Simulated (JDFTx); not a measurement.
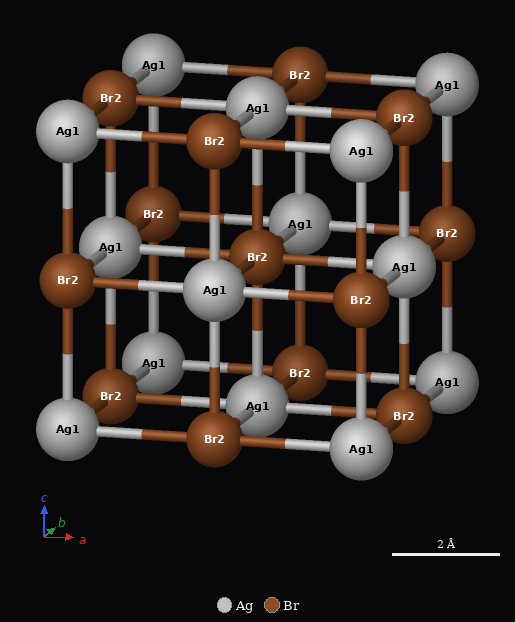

Figure 1. The structure (ball-and-stick view of the cell 4 times as large as that of the calculation, set on its symmetry axes, seen slightly off an axis; atoms are numbered from 1 in the order of the input). Near neighbours in the crystal (not all of them lie inside the picture): Ag has 6 Br at 2.87 Å; Br has 6 Ag at 2.87 Å.

Electronic-structure run, with input and output: AgBr

The run: band-structure run of AgBr (Fm-3m, 2 atoms in the cell). Method and program: Kohn-Sham DFT of a periodic cell, PBE, PseudoDojo-SR-PBE-0.5-standard, no spin polarisation (JDFTx 1.7.0 (patched build)).

The structure derives from an entry of the Crystallography Open Database.

**Input file**
```
lattice \
    0.0000000000     2.8701500000     2.8701500000 \
    2.8701500000     0.0000000000     2.8701500000 \
    2.8701500000     2.8701500000     0.0000000000
latt-scale 1.889726124626 1.889726124626 1.889726124626
coords-type Lattice
ion Ag     0.0000000000     0.0000000000     0.0000000000 1
ion Br     0.5000000000     0.5000000000     0.5000000000 1

ion-species pseudo/Ag.upf
ion-species pseudo/Br.upf
elec-cutoff 41 328
elec-ex-corr gga-PBE
elec-smearing Fermi 0.0018374661
elec-n-bands 19
electronic-minimize nIterations 30 energyDiffThreshold 1e-06
davidson-band-ratio 1.3
forces-output-coords Cartesian
include path.kpoints
symmetries none
fix-electron-density run.$VAR

dump-name bands.$VAR
dump End Ecomponents EigStats BandEigs Kpoints Forces
```

**File path.kpoints**
```
kpoint +0.0000000000 +0.0000000000 +0.0000000000 0.020000000000
kpoint +0.0714285714 +0.0000000000 +0.0714285714 0.020000000000
kpoint +0.1428571429 +0.0000000000 +0.1428571429 0.020000000000
kpoint +0.2142857143 +0.0000000000 +0.2142857143 0.020000000000
kpoint +0.2857142857 +0.0000000000 +0.2857142857 0.020000000000
kpoint +0.3571428571 +0.0000000000 +0.3571428571 0.020000000000
kpoint +0.4285714286 +0.0000000000 +0.4285714286 0.020000000000
kpoint +0.5000000000 +0.0000000000 +0.5000000000 0.020000000000
kpoint +0.5000000000 +0.0833333333 +0.5833333333 0.020000000000
kpoint +0.5000000000 +0.1666666667 +0.6666666667 0.020000000000
kpoint +0.5000000000 +0.2500000000 +0.7500000000 0.020000000000
kpoint +0.4375000000 +0.3125000000 +0.7500000000 0.020000000000
kpoint +0.3750000000 +0.3750000000 +0.7500000000 0.020000000000
kpoint +0.3281250000 +0.3281250000 +0.6562500000 0.020000000000
kpoint +0.2812500000 +0.2812500000 +0.5625000000 0.020000000000
kpoint +0.2343750000 +0.2343750000 +0.4687500000 0.020000000000
kpoint +0.1875000000 +0.1875000000 +0.3750000000 0.020000000000
kpoint +0.1406250000 +0.1406250000 +0.2812500000 0.020000000000
kpoint +0.0937500000 +0.0937500000 +0.1875000000 0.020000000000
kpoint +0.0468750000 +0.0468750000 +0.0937500000 0.020000000000
kpoint +0.0000000000 +0.0000000000 +0.0000000000 0.020000000000
kpoint +0.0833333333 +0.0833333333 +0.0833333333 0.020000000000
kpoint +0.1666666667 +0.1666666667 +0.1666666667 0.020000000000
kpoint +0.2500000000 +0.2500000000 +0.2500000000 0.020000000000
kpoint +0.3333333333 +0.3333333333 +0.3333333333 0.020000000000
kpoint +0.4166666667 +0.4166666667 +0.4166666667 0.020000000000
kpoint +0.5000000000 +0.5000000000 +0.5000000000 0.020000000000
kpoint +0.5250000000 +0.4500000000 +0.5250000000 0.020000000000
kpoint +0.5500000000 +0.4000000000 +0.5500000000 0.020000000000
kpoint +0.5750000000 +0.3500000000 +0.5750000000 0.020000000000
kpoint +0.6000000000 +0.3000000000 +0.6000000000 0.020000000000
kpoint +0.6250000000 +0.2500000000 +0.6250000000 0.020000000000
kpoint +0.5625000000 +0.2500000000 +0.6875000000 0.020000000000
kpoint +0.5000000000 +0.2500000000 +0.7500000000 0.020000000000
kpoint +0.5000000000 +0.2916666667 +0.7083333333 0.020000000000
kpoint +0.5000000000 +0.3333333333 +0.6666666667 0.020000000000
kpoint +0.5000000000 +0.3750000000 +0.6250000000 0.020000000000
kpoint +0.5000000000 +0.4166666667 +0.5833333333 0.020000000000
kpoint +0.5000000000 +0.4583333333 +0.5416666667 0.020000000000
kpoint +0.5000000000 +0.5000000000 +0.5000000000 0.020000000000
kpoint +0.4791666667 +0.4791666667 +0.5416666667 0.020000000000
kpoint +0.4583333333 +0.4583333333 +0.5833333333 0.020000000000
kpoint +0.4375000000 +0.4375000000 +0.6250000000 0.020000000000
kpoint +0.4166666667 +0.4166666667 +0.6666666667 0.020000000000
kpoint +0.3958333333 +0.3958333333 +0.7083333333 0.020000000000
kpoint +0.3750000000 +0.3750000000 +0.7500000000 0.020000000000
kpoint +0.6250000000 +0.2500000000 +0.6250000000 0.020000000000
kpoint +0.5833333333 +0.1666666667 +0.5833333333 0.020000000000
kpoint +0.5416666667 +0.0833333333 +0.5416666667 0.020000000000
kpoint +0.5000000000 +0.0000000000 +0.5000000000 0.020000000000
```

Run on 1 thread of Arm Neoverse V1, 24 GiB of memory available, shared host.

Command:
```bash
jdftx -c 1 -i bands.in -o bands.out
```

**Log**
```
*************** JDFTx 1.7.0 (patched build) ***************

Input parsed successfully to the following command list (including defaults):
[... the input with its defaults ...]

---------- Initializing the Grid ----------
R =
[            0       5.4238       5.4238  ]
[       5.4238            0       5.4238  ]
[       5.4238       5.4238            0  ]
unit cell volume = 319.11
G =
[  -0.579224   0.579224   0.579224  ]
[   0.579224  -0.579224   0.579224  ]
[   0.579224   0.579224  -0.579224  ]
Minimum fftbox size, Smin = [  64  64  64  ]
Chosen fftbox size, S = [  64  64  64  ]

---------- Initializing tighter grid for wavefunction operations ----------
R =
[            0       5.4238       5.4238  ]
[       5.4238            0       5.4238  ]
[       5.4238       5.4238            0  ]
unit cell volume = 319.11
G =
[  -0.579224   0.579224   0.579224  ]
[   0.579224  -0.579224   0.579224  ]
[   0.579224   0.579224  -0.579224  ]
Minimum fftbox size, Smin = [  48  48  48  ]
Chosen fftbox size, S = [  48  48  48  ]

---------- Exchange Correlation functional ----------
Initalized PBE GGA exchange.
Initalized PBE GGA correlation.

---------- Setting up pseudopotentials ----------
Width of ionic core gaussian charges (only for fluid interactions / plotting) set to 0

Reading pseudopotential file 'pseudo/Ag.upf':
  'Ag' pseudopotential, 'PBE' functional
  Generated using ONCVPSP code by D. R. Hamann
  19 valence electrons, 4 orbitals, 6 projectors, 1001 radial grid points, with lMax = 2
    4S    l: 0   occupation:  2.0   eigenvalue: -3.493089
    4P    l: 1   occupation:  6.0   eigenvalue: -2.152308
    4D    l: 2   occupation: 10.0   eigenvalue: -0.273545
    5S    l: 0   occupation:  1.0   eigenvalue: -0.161880
  Core radius for overlap checks: 1.53 bohrs.

Reading pseudopotential file 'pseudo/Br.upf':
  'Br' pseudopotential, 'PBE' functional
  Generated using ONCVPSP code by D. R. Hamann
  7 valence electrons, 2 orbitals, 6 projectors, 1001 radial grid points, with lMax = 2
    4S    l: 0   occupation:  2.0   eigenvalue: -0.739928
    4P    l: 1   occupation:  5.0   eigenvalue: -0.288839
  Core radius for overlap checks: 1.88 bohrs.

Initialized 2 species with 2 total atoms.

Folded 50 k-points by 1x1x1 to 50 k-points.

---------- Setting up k-points, bands, fillings ----------
No reducable k-points.
Computing the number of bands and number of electrons
Calculating initial fillings.
nElectrons:  26.000000   nBands: 19   nStates: 50

----- Setting up reduced wavefunction bases (one per k-point) -----
average nbasis = 4001.640 , ideal nbasis = 4001.383

---------- Setting up ewald sum ----------
Optimum gaussian width for ewald sums = 2.463395 bohr.
Real space sum over 1331 unit cells with max indices [  5  5  5  ]
Reciprocal space sum over 2197 terms with max indices [  6  6  6  ]

---------- Allocating electronic variables ----------
Reading n from file 'run.n' ... done
Initializing wave functions:  linear combination of atomic orbitals
Note: number of bands (19) exceeds available atomic orbitals (14)

----------- Band structure minimization -------------
Minimization will be done independently for each quantum number.

---- Minimization of quantum number:     0  [ +0.0000000 +0.0000000 +0.0000000 ]  0.040000000 ----
BandDavidson: Iter:   0  Eband: -0.079405865029948
BandDavidson: Iter:   1  Eband: -0.104678627129346  dEband: -2.527276e-02
BandDavidson: Iter:   2  Eband: -0.109752665189747  dEband: -5.074038e-03
BandDavidson: Iter:   3  Eband: -0.111408989356337  dEband: -1.656324e-03
[... 626 lines of inner loops ...]
BandDavidson: Iter:   8  Eband: -0.113238993848324  dEband: -1.574158e-06
BandDavidson: Iter:   9  Eband: -0.113239514538763  dEband: -5.206904e-07
BandDavidson: Converged (dEband<1.000000e-06)
	FillingsUpdate:  mu: +0.316228317  nElectrons: 26.000000
WARNING: these k-points are no uniform mesh, so that mu and the fillings of partly filled bands are only those of these points: take mu from the calculation that made the density or potential.

Dumping 'bands.eigStats' ...
	eMin: -3.009750 at state 0 ( [ +0.000000 +0.000000 +0.000000 ] spin 0 )
	HOMO: +0.302952 at state 39 ( [ +0.500000 +0.500000 +0.500000 ] spin 0 )
	mu  : +0.316228
	LUMO: +0.327663 at state 20 ( [ +0.000000 +0.000000 +0.000000 ] spin 0 )
	eMax: +0.852616 at state 6 ( [ +0.428571 +0.000000 +0.428571 ] spin 0 )
	HOMO-LUMO gap: +0.024711
	Optical gap  : +0.095724 at state 0 ( [ +0.000000 +0.000000 +0.000000 ] spin 0 )
Done!
```

**Results in brief**

| quantity | value |
| --- | --- |
| outcome | converged |
| space group (tolerance 0.01 Å) | Fm-3m (225) |
| electrons treated | 26 |
| Fermi energy | 8.654 eV |
| gap on the band path | 0.67 eV |
| wall time | 48 s |
| peak memory | 0.14 GiB |
